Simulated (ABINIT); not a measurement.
Dielectric calculation of GaP (part 1 of 2)

GaP (2 atoms in the cell), computed with Kohn-Sham DFT of a periodic cell, PBE, PseudoDojo NC SR PBE v0.4.1 standard, no spin polarisation (ABINIT 10.8.3).

The structure derives from an entry of the Crystallography Open Database.

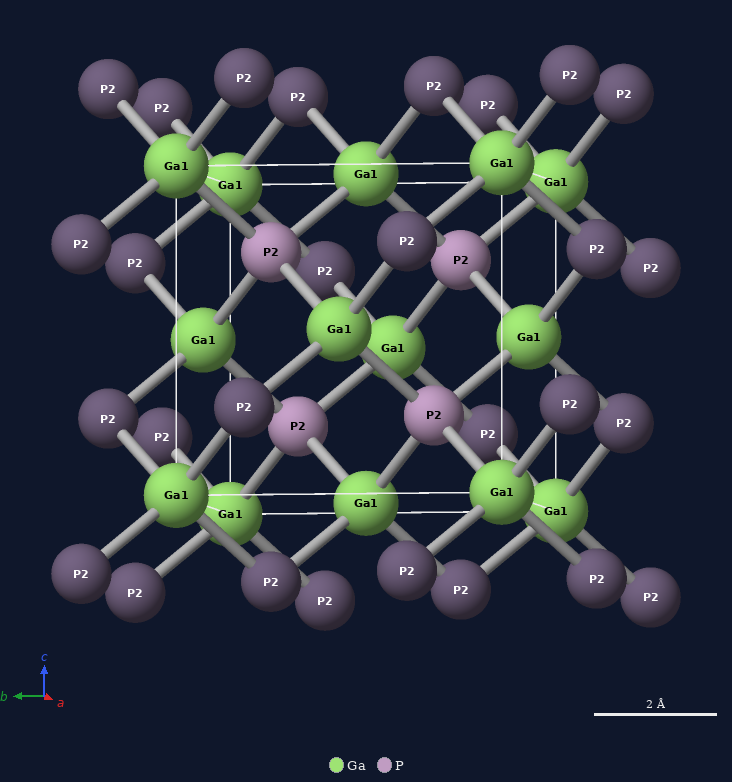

Fig. 1: The structure (ball-and-stick view of the cell 4 times as large as that of the calculation, set on its symmetry axes, seen at an oblique angle; neighbours outside the cell are drawn fainter; atoms are numbered from 1 in the order of the input). An atom can appear more than once, as a periodic image. Near neighbours in the periodic cell (some may lie outside the picture): Ga has 4 P at 2.36 Å; P has 4 Ga at 2.36 Å.

### Results in brief

```json
{"quantity": "outcome", "value": "converged"}
{"quantity": "space group (tolerance 0.01 Å)", "value": "F-43m (216)"}
{"quantity": "electrons treated", "value": "18"}
{"quantity": "free energy", "value": "−2270.2088 eV"}
{"quantity": "Fermi energy", "value": "4.121 eV"}
{"quantity": "pressure", "value": "2.59 GPa"}
{"quantity": "largest force (length of the vector)", "value": "under 0.001 eV/Å"}
{"quantity": "ε∞ (xx, yy, zz)", "value": "11.07, 11.07, 11.07"}
{"quantity": "Born charges (mean of the diagonal)", "value": "Ga1 (2.19 e); P2 (−2.19 e)"}
{"quantity": "hardware", "value": "4 threads of Arm Neoverse V1, 24 GiB of memory available, shared host"}
```

The k-point mesh may be coarse for a cell of this size, so the results may not be converged.

### Input file
```
# Datasets
ndtset 3

# Pseudopotentials
pp_dirpath "./"
pseudos "Ga.upf, P.upf"

# Structure
acell 7.2831660764 7.2831660764 7.2831660764
rprim
     0.0000000000     0.7071067812     0.7071067812
     0.7071067812     0.0000000000     0.7071067812
     0.7071067812     0.7071067812     0.0000000000
ntypat 2
znucl 31 15
natom 2
typat 1 2
xred
            0.0            0.0            0.0
            3/4            3/4            3/4

# Plane-wave basis
ecut 40.0

# k points
ngkpt 4 4 4
nshiftk 4
shiftk
     0.5000000000     0.5000000000     0.5000000000
     0.5000000000     0.0000000000     0.0000000000
     0.0000000000     0.5000000000     0.0000000000
     0.0000000000     0.0000000000     0.5000000000

# Exchange and correlation
ixc 11

# Bands and occupations
nband 9
occopt 1

# SCF cycle
nstep 80
diemac 6.0

# Output
prteig 0
prtebands 0
prtwf 0
prtden 0
prtpot 0

# Dataset 1: ground state
kptopt1 1
tolvrs1 1.0e-15
prtwf1 1

# Dataset 2: derivatives of the wave functions by k
iscf2 -3
rfelfd2 2
rfdir2 1 1 1
getwfk2 1
kptopt2 2
nqpt2 1
qpt2 0.0 0.0 0.0
tolwfr2 1.0e-18
prtwf2 1

# Dataset 3: response at q = 0 to electric field
rfelfd3 3
rfdir3 1 1 1
getwfk3 1
getddk3 2
kptopt3 2
nqpt3 1
qpt3 0.0 0.0 0.0
tolvrs3 1.0e-8
```

### File mrgddb.in
```
merged_DDB
GaP
2
runo_DS1_DDB
runo_DS3_DDB
```

### File anaddb.abi
```
ddb_filepath "merged_DDB"
output_file "anaddb.abo"
outdata_prefix "ana"
asr 2
chneut 1
dipdip 1
dieflag 2
enunit 0
```

Command:
```bash
mpirun --bind-to none -np 4 abinit run.abi > log 2>&1
mrgddb < mrgddb.in > mrgddb.log 2>&1
anaddb anaddb.abi > anaddb.log 2>&1
```

### Output
```
.Version 10.8.3 of ABINIT
 DATASET    1 : space group F-4 3 m (#216); Bravais cF (face-center cubic)
================================================================================
 Values of the parameters that define the memory need for DATASET  1.
     intxc =       0    ionmov =       0      iscf =       7    lmnmax =       6
     lnmax =       6     mgfft =      45  mpssoang =       3    mqgrid =    3001
     natom =       2  nloc_mem =       1    nspden =       1   nspinor =       1
    nsppol =       1      nsym =      24    n1xccc =    2501    ntypat =       2
    occopt =       1   xclevel =       2
       mpw =        3311          nfft =       91125          nkpt =          10
================================================================================
================================================================================

 DATASET    2 : space group F-4 3 m (#216); Bravais cF (face-center cubic)
================================================================================
 Values of the parameters that define the memory need for DATASET  2 (RF).
     intxc =       0      iscf =      -3    lmnmax =       6     lnmax =       6
     mgfft =      45  mpssoang =       3    mqgrid =    3001     natom =       2
  nloc_mem =       1    nspden =       1   nspinor =       1    nsppol =       1
      nsym =      24    n1xccc =    2501    ntypat =       2    occopt =       1
   xclevel =       2
      nfft =       91125          nkpt =         128
================================================================================
================================================================================

 DATASET    3 : space group F-4 3 m (#216); Bravais cF (face-center cubic)
================================================================================
 Values of the parameters that define the memory need for DATASET  3 (RF).
     intxc =       0      iscf =       7    lmnmax =       6     lnmax =       6
     mgfft =      45  mpssoang =       3    mqgrid =    3001     natom =       2
  nloc_mem =       1    nspden =       1   nspinor =       1    nsppol =       1
      nsym =      24    n1xccc =    2501    ntypat =       2    occopt =       1
   xclevel =       2
      nfft =       91125          nkpt =         128
================================================================================
================================================================================

--------------------------------------------------------------------------------
------------- Echo of variables that govern the present computation ------------
--------------------------------------------------------------------------------
 -outvars: echo values of preprocessed input variables --------
            acell      7.2831660764E+00  7.2831660764E+00  7.2831660764E+00 Bohr
              amu      6.97230000E+01  3.09737620E+01
           diemac      6.00000000E+00
             ecut      4.00000000E+01 Hartree
           getddk1          0
           getddk2          0
           getddk3          2
           getwfk1          0
           getwfk2          1
           getwfk3          1
             iscf1          7
             iscf2         -3
             iscf3          7
              ixc          11
           jdtset        1    2    3
                       outvar_i_n : Printing only first  50 k-points.
           kptopt1          1
           kptopt2          2
           kptopt3          2
         kptrlatt        4   -4    4     -4    4    4     -4   -4    4
          kptrlen      4.11998090E+01
            natom           2
            nband1          9
            nband2          9
            nband3          9
           ndtset           3
            ngfft          45      45      45
             nkpt1         10
             nkpt2        128
             nkpt3        128
             nqpt1          0
             nqpt2          1
             nqpt3          1
            nstep          80
             nsym          24
           ntypat           2
        optdriver1          0
        optdriver2          1
        optdriver3          1
           prtden           0
        prtebands           0
           prteig           0
            prtwf1          1
            prtwf2          1
            prtwf3          0
           rfelfd1          0
           rfelfd2          2
           rfelfd3          3
            rprim      0.0000000000E+00  7.0710678120E-01  7.0710678120E-01
                       7.0710678120E-01  0.0000000000E+00  7.0710678120E-01
                       7.0710678120E-01  7.0710678120E-01  0.0000000000E+00
           shiftk      5.00000000E-01  5.00000000E-01  5.00000000E-01
          spgroup         216
           tolvrs1     1.00000000E-15
           tolvrs2     0.00000000E+00
           tolvrs3     1.00000000E-08
           tolwfr1     0.00000000E+00
           tolwfr2     1.00000000E-18
           tolwfr3     0.00000000E+00
            typat      1  2
                       outvars : Printing only first  50 k-points.
           xangst      0.0000000000E+00  0.0000000000E+00  0.0000000000E+00
                       4.0878749973E+00  4.0878749973E+00  4.0878749973E+00
            xcart      0.0000000000E+00  0.0000000000E+00  0.0000000000E+00
                       7.7249641818E+00  7.7249641818E+00  7.7249641818E+00
             xred      0.0000000000E+00  0.0000000000E+00  0.0000000000E+00
                       7.5000000000E-01  7.5000000000E-01  7.5000000000E-01
            znucl       31.00000   15.00000

================================================================================

 chkinp: Checking input parameters for consistency, jdtset=   1.

 chkinp: Checking input parameters for consistency, jdtset=   2.

 chkinp: Checking input parameters for consistency, jdtset=   3.

================================================================================
== DATASET  1 ==================================================================

--- !DatasetInfo
iteration_state: {dtset: 1, }
dimensions: {natom: 2, nkpt: 10, mband: 9, nsppol: 1, nspinor: 1, nspden: 1, mpw: 3311, }
cutoff_energies: {ecut:  40.0, pawecutdg:  -1.0, }
electrons: {nelect:   1.80000000E+01, charge:   0.00000000E+00, occopt:   1.00000000E+00, tsmear:   1.00000000E-02, }
meta: {optdriver: 0, ionmov: 0, optcell: 0, iscf: 7, paral_kgb: 0, }
...

 Exchange-correlation functional for the present dataset will be:
  GGA: Perdew-Burke-Ernzerhof functional - ixc=11
  J.P.Perdew, K.Burke, M.Ernzerhof, PRL 77, 3865 (1996)

 Real(R)+Recip(G) space primitive vectors, cartesian coordinates (Bohr,Bohr^-1):
 R(1)=  0.0000000  5.1499761  5.1499761  G(1)= -0.0970878  0.0970878  0.0970878
 R(2)=  5.1499761  0.0000000  5.1499761  G(2)=  0.0970878 -0.0970878  0.0970878
 R(3)=  5.1499761  5.1499761  0.0000000  G(3)=  0.0970878  0.0970878 -0.0970878
 Unit cell volume ucvol=  2.7317795E+02 bohr^3
 Angles (23,13,12)=  6.00000000E+01  6.00000000E+01  6.00000000E+01 degrees

 getcut: wavevector=  0.0000  0.0000  0.0000  ngfft=  45  45  45
         ecut(hartree)=     40.000   => boxcut(ratio)=   2.12196

--- Pseudopotential description ------------------------------------------------
- pspini: atom type   1  psp file is ./Ga.upf
  31.00000  13.00000  171031                  znucl, zion, pspdat
12 -101130 2 -1 1902                          pspcod,pspxc,lmax,lloc,mmax
     nproj     2     2     2

- pspini: atom type   2  psp file is ./P.upf
  15.00000   5.00000  171031                  znucl, zion, pspdat
12 -101130 2 -1 1298                          pspcod,pspxc,lmax,lloc,mmax
     nproj     2     2     2

   5.89557354E+02                                ecore*ucvol(ha*bohr**3)
--------------------------------------------------------------------------------

================================================================================

--- !BeginCycle
iteration_state: {dtset: 1, }
solver: {iscf: 7, nstep: 80, nline: 4, wfoptalg: 0, }
tolerances: {tolvrs: 1.00E-15, }
...

     iter   Etot(hartree)      deltaE(h)  residm     vres2
 ETOT  1  -76.259279301005    -7.626E+01 5.944E-01 1.781E+04
 ETOT  2  -79.731090713200    -3.472E+00 1.570E-01 3.420E+04
 ETOT  3  -82.864714167724    -3.134E+00 2.969E-02 5.225E+03
 ETOT  4  -83.142009851388    -2.773E-01 1.993E-03 2.683E+03
 ETOT  5  -83.313614372006    -1.716E-01 5.465E-04 1.064E+03
 ETOT  6  -83.392227951525    -7.861E-02 2.823E-04 3.334E+02
 ETOT  7  -83.423214559442    -3.099E-02 2.114E-04 4.938E+01
 ETOT  8  -83.428588413724    -5.374E-03 9.437E-05 3.484E-01
 ETOT  9  -83.428632310737    -4.390E-05 1.571E-06 7.250E-03
 ETOT 10  -83.428633492569    -1.182E-06 1.434E-08 4.959E-04
 ETOT 11  -83.428633555695    -6.313E-08 9.300E-10 1.086E-05
 ETOT 12  -83.428633555609     8.571E-11 5.065E-11 8.808E-06
 ETOT 13  -83.428633556851    -1.241E-09 1.193E-11 3.854E-07
 ETOT 14  -83.428633556917    -6.631E-11 1.162E-12 1.181E-08
 ETOT 15  -83.428633556910     7.290E-12 4.972E-14 4.137E-11
 ETOT 16  -83.428633556913    -2.885E-12 7.563E-16 2.464E-12
 ETOT 17  -83.428633556917    -3.723E-12 6.920E-17 1.008E-13
 ETOT 18  -83.428633556915     1.720E-12 4.920E-18 2.733E-15
 ETOT 19  -83.428633556915    -4.121E-13 4.063E-19 1.529E-16

 At SCF step   19       vres2   =  1.53E-16 < tolvrs=  1.00E-15 =>converged.

 Cartesian components of stress tensor (hartree/bohr^3)
  sigma(1 1)= -8.80075339E-05  sigma(3 2)=  0.00000000E+00
  sigma(2 2)= -8.80075339E-05  sigma(3 1)=  0.00000000E+00
  sigma(3 3)= -8.80075339E-05  sigma(2 1)=  0.00000000E+00

--- !ResultsGS
iteration_state: {dtset: 1, }
comment   : Summary of ground state results
lattice_vectors:
- [  0.0000000,   5.1499761,   5.1499761, ]
- [  5.1499761,   0.0000000,   5.1499761, ]
- [  5.1499761,   5.1499761,   0.0000000, ]
lattice_lengths: [   7.28317,    7.28317,    7.28317, ]
lattice_angles: [ 60.000,  60.000,  60.000, ] # degrees, (23, 13, 12)
lattice_volume:   2.7317795E+02
convergence: {deltae: -4.121E-13, res2:  1.529E-16, residm:  4.063E-19, diffor: null, }
etotal    :  -8.34286336E+01
entropy   :   0.00000000E+00
fermie    :   1.51441507E-01
cartesian_stress_tensor: # hartree/bohr^3
- [ -8.80075339E-05,   0.00000000E+00,   0.00000000E+00, ]
- [  0.00000000E+00,  -8.80075339E-05,   0.00000000E+00, ]
- [  0.00000000E+00,   0.00000000E+00,  -8.80075339E-05, ]
pressure_GPa:   2.5893E+00
xred      :
- [  0.0000E+00,   0.0000E+00,   0.0000E+00, Ga]
- [  7.5000E-01,   7.5000E-01,   7.5000E-01,  P]
cartesian_forces: # hartree/bohr
- [ -6.53557696E-30,  -6.53557696E-30,   1.96067309E-29, ]
- [  6.53557696E-30,   6.53557696E-30,  -1.96067309E-29, ]
force_length_stats: {min:   2.16760566E-29, max:   2.16760566E-29, mean:   2.16760566E-29, }
...

 Integrated electronic density in atomic spheres:
 ------------------------------------------------
 Atom  Sphere_radius  Integrated_density
    1        2.00000         10.81901968
    2        2.00000          2.80736315
================================================================================

 ----iterations are completed or convergence reached----

 Mean square residual over all n,k,spin=   96.858E-22; max=  40.630E-20
 reduced coordinates (array xred) for    2 atoms
       0.000000000000      0.000000000000      0.000000000000
       0.750000000000      0.750000000000      0.750000000000
 rms dE/dt=  9.5199E-29; max dE/dt=  1.3463E-28; dE/dt below (all hartree)
    1      -0.000000000000     -0.000000000000      0.000000000000
    2       0.000000000000      0.000000000000      0.000000000000

 cartesian coordinates (angstrom) at end:
    1      0.00000000000000     0.00000000000000     0.00000000000000
    2      4.08787499729965     4.08787499729965     4.08787499729965

 cartesian forces (hartree/bohr) at end:
    1     -0.00000000000000    -0.00000000000000     0.00000000000000
    2      0.00000000000000     0.00000000000000    -0.00000000000000
 frms,max,avg= 1.2514677E-29 1.9606731E-29   0.000E+00  0.000E+00  0.000E+00 h/b

 cartesian forces (eV/Angstrom) at end:
    1     -0.00000000000000    -0.00000000000000     0.00000000000000
    2      0.00000000000000     0.00000000000000    -0.00000000000000
 frms,max,avg= 6.4353057E-28 1.0082186E-27   0.000E+00  0.000E+00  0.000E+00 e/A
 length scales=  7.283166076400  7.283166076400  7.283166076400 bohr
              =  3.854085508238  3.854085508238  3.854085508238 angstroms
 Fermi (or HOMO) energy (hartree) =   0.15144   Average Vxc (hartree)=  -0.36127
 Eigenvalues (hartree) for nkpt=  10  k points:
 kpt#   1, nband=  9, wtk=  0.09375, kpt= -0.1250 -0.2500  0.0000 (reduced coord)
  -0.37705   -0.37471   -0.37463   -0.37204   -0.37155   -0.27278    0.03937    0.11824
   0.11941
 prteigrs : prtvol=0 or 1, do not print more k-points.

--- !EnergyTerms
iteration_state     : {dtset: 1, }
comment             : Components of total free energy in Hartree
kinetic             :  6.52423384361285E+01
hartree             :  2.61218590017432E+01
xc                  : -2.30134295197397E+01
Ewald energy        : -4.82388119425263E+01
psp_core            :  2.15814399980013E+00
local_psp           : -6.85138348896473E+01
non_local_psp       : -3.71848986426737E+01
total_energy        : -8.34286335569152E+01
total_energy_eV     : -2.27020877169163E+03
band_energy         : -3.96136871902371E+00
...

 Cartesian components of stress tensor (hartree/bohr^3)
  sigma(1 1)= -8.80075339E-05  sigma(3 2)=  0.00000000E+00
  sigma(2 2)= -8.80075339E-05  sigma(3 1)=  0.00000000E+00
  sigma(3 3)= -8.80075339E-05  sigma(2 1)=  0.00000000E+00

-Cartesian components of stress tensor (GPa)         [Pressure=  2.5893E+00 GPa]
- sigma(1 1)= -2.58927104E+00  sigma(3 2)=  0.00000000E+00
- sigma(2 2)= -2.58927104E+00  sigma(3 1)=  0.00000000E+00
- sigma(3 3)= -2.58927104E+00  sigma(2 1)=  0.00000000E+00

================================================================================
== DATASET  2 ==================================================================

--- !DatasetInfo
iteration_state: {dtset: 2, }
dimensions: {natom: 2, nkpt: 128, mband: 9, nsppol: 1, nspinor: 1, nspden: 1, mpw: 3311, }
cutoff_energies: {ecut:  40.0, pawecutdg:  -1.0, }
electrons: {nelect:   1.80000000E+01, charge:   0.00000000E+00, occopt:   1.00000000E+00, tsmear:   1.00000000E-02, }
meta: {optdriver: 1, rfelfd: 2, }
...
```
